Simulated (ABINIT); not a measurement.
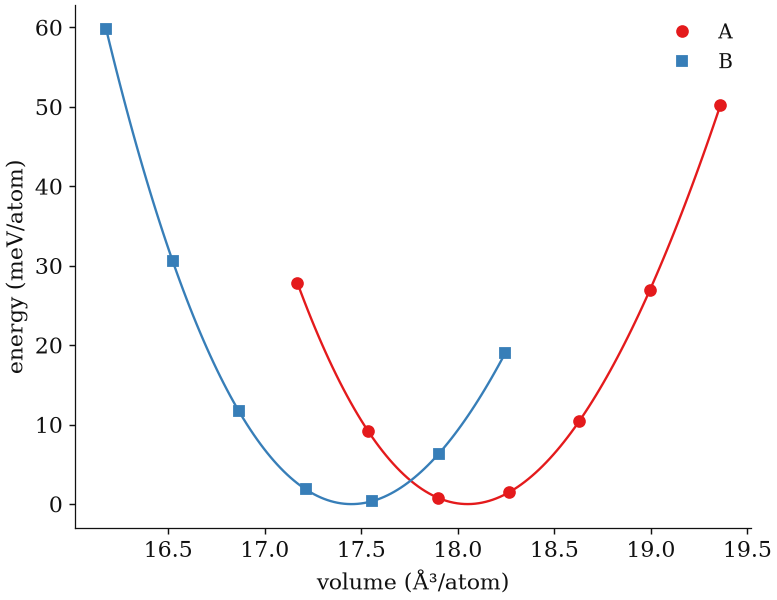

The figure compares two calculations of the energy against volume, each curve from its own zero. The first is for ZrIr, space group Pm-3m (No. 221).

The cell holds 2 atoms.

Method: plane-wave DFT, no spin polarisation; energies at scaled volumes of the given cell, shape and fractions fixed, counted from the fit's minimum, third-order Birch-Murnaghan fit (ABINIT 10.8.3). Level: PBE.

```csv
setting,value
k mesh,8×8×8
occupations,Fermi–Dirac
smearing width,0.05 eV
potentials,JTH PAW PBE v2.0
wave cutoff,462.6 eV
program settings,ecut fine grid 925.187 eV
```

In the second, Ir is replaced by Ru on all its sites, which gives ZrRu in the same structure.

Which of A and B is the second calculation, and what did the change do?

Answer. B. The equilibrium volume falls from 18.05 to 17.45 Å³/atom (−3.3 %) and the bulk modulus falls from 190 to 181 GPa (−4.7 %).

For both, limits of the calculation: pressures at fixed basis lie under the slope of the energies.

V0 and the bulk modulus come from third-order Birch–Murnaghan fits.

Of two timed runs behind this (PBE equation of state; inputs of 2 atoms), the shorter took 2.5 min of wall time and the longer 2.6 min, on one thread of Arm Neoverse V1 or Intel Xeon Platinum 8259CL (Skylake/Cascade Lake). Launch command: `abinit run.abi > log 2>&1`. The hosts were shared, so the times are rough.
